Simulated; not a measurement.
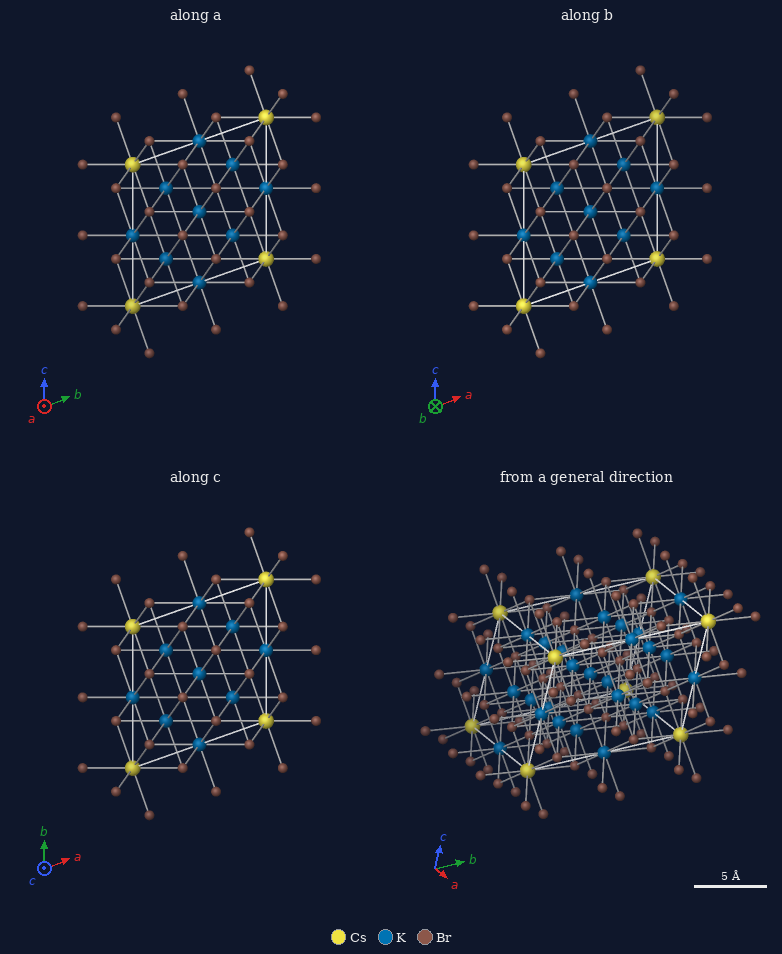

The crystal in a ball-and-stick representation, seen along the a axis, along the b axis, along the c axis and from a general direction. Lines trace the edges of the simulation cell. Some neighbours outside the box are added.

Edges and angles: a = 11.437 Å, b = 11.437 Å, c = 11.437 Å, α = 60.00°, β = 60.00°, γ = 60.00°.

Connected in the drawing: Br–Cs up to 4.41 Å, Br–K up to 4.20 Å (cut-off distances).

The composition is CsK$_{15}$Br$_{16}$.

### To which lattice type does it belong?

Face-centred cubic.

### Give the coordination environment of K.

Each K has eight Br in a cubic arrangement at about 3.5 Å.

### Give the coordination environment of Cs.

Eight Br in a cubic arrangement at about 3.5 Å.

### Is the bonded network molecular, chain-like, layered or three-dimensional?

The bonds build a three-dimensional framework.

Origin of the cell: a structure listed in the Materials Project, repeated into a supercell with a point defect put in. Earlier steps of the study may have refined or changed the cell and positions. An electronic-structure calculation with the program was run on it.

Cost: the run behind this (32 atoms in its input) took 16 s on one thread of AMD EPYC 9B45 (Zen 5). Command: `dft run input.yaml --threads 1 --pin off --max-ram 3072MiB --backend cpu --events-out ev --progress --plain --runs-dir out`. The host was shared, and the program was a development build.
